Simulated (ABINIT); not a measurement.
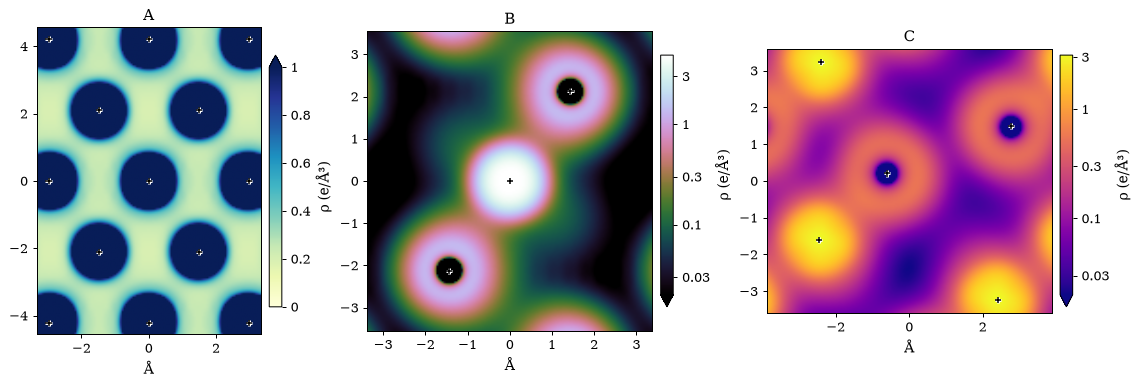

The valence pseudo-density of 3 systems, each on a plane through atoms (crosses mark nuclei in the plane).

Theory: Kohn-Sham DFT of a periodic cell, PBE, JTH PAW PBE v2.0 (ABINIT 10.8.3).

System 1: TePt, the (11̄0) plane of the conventional cell. Space group P1; not relaxed (largest force 1.2 eV/Å); computed pressure about 8 GPa in this cell.

```
Pt Te
1.0
     3.96313    0.00000    0.00000
     1.98157    3.43217    0.00000
     1.98157    1.14406    6.66103
Pt Te
2 2
Cartesian
  5.9236 3.4544 2.5663
  1.9278 1.1547 4.0928
  3.9766 2.2878 1.3774
  3.9597 2.2769 5.2633
```

System 2: ZrS2, the (110) plane of the conventional cell. Space group P-3m1; a cell that goes back to a database of computed crystals (as listed there, or changed since), not necessarily the ambient phase.

```yaml
crystal:
  lattice:
    - [3.69138, 0.00000, 0.00000]
    - [-1.84569, 3.19683, 0.00000]
    - [0.00000, 0.00000, 6.04108]
  atoms:
    - { symbol: Zr, position: [0.00000, 0.00000, 0.00000] }
    - { symbol: S, position: [0.33333, 0.66667, 0.23791] }
    - { symbol: S, position: [0.66667, 0.33333, 0.76209] }
```

System 3: TiFe, the (101̄) plane of the conventional cell. Space group Pm-3m; computed pressure about −4 GPa in this cell; spin-polarised.

```
CELL_PARAMETERS angstrom
2.97600 0.00000 0.00000
0.00000 2.97600 0.00000
0.00000 0.00000 2.97600
ATOMIC_POSITIONS crystal
Fe 0.00000 0.00000 0.00000
Ti 0.50000 0.50000 0.50000
```

> Which map belongs to which system?

Panel A is system 3, TiFe: the plane holds Fe and Ti. Ti–Fe (2.58 Å): ρ is about 0.3 e/Å³ halfway. Panel B is system 2, ZrS2: the plane holds Zr and S. Zr–S (2.57 Å): the density is about 0.43 e/Å³ at the midpoint. Panel C is system 1, TePt: the plane holds Pt and Te. Te–Pt (2.60 Å): the density is about 0.52 e/Å³ at the midpoint.

Cost: 3 timed runs behind this (PBE single point; inputs of 2 to 4 atoms) took 15 s to 19 min of wall time each, on one thread of various AMD EPYC, Arm Neoverse and Intel Xeon processors. Launch command: `abinit run.abi > log 2>&1`. The hosts were shared with other jobs.
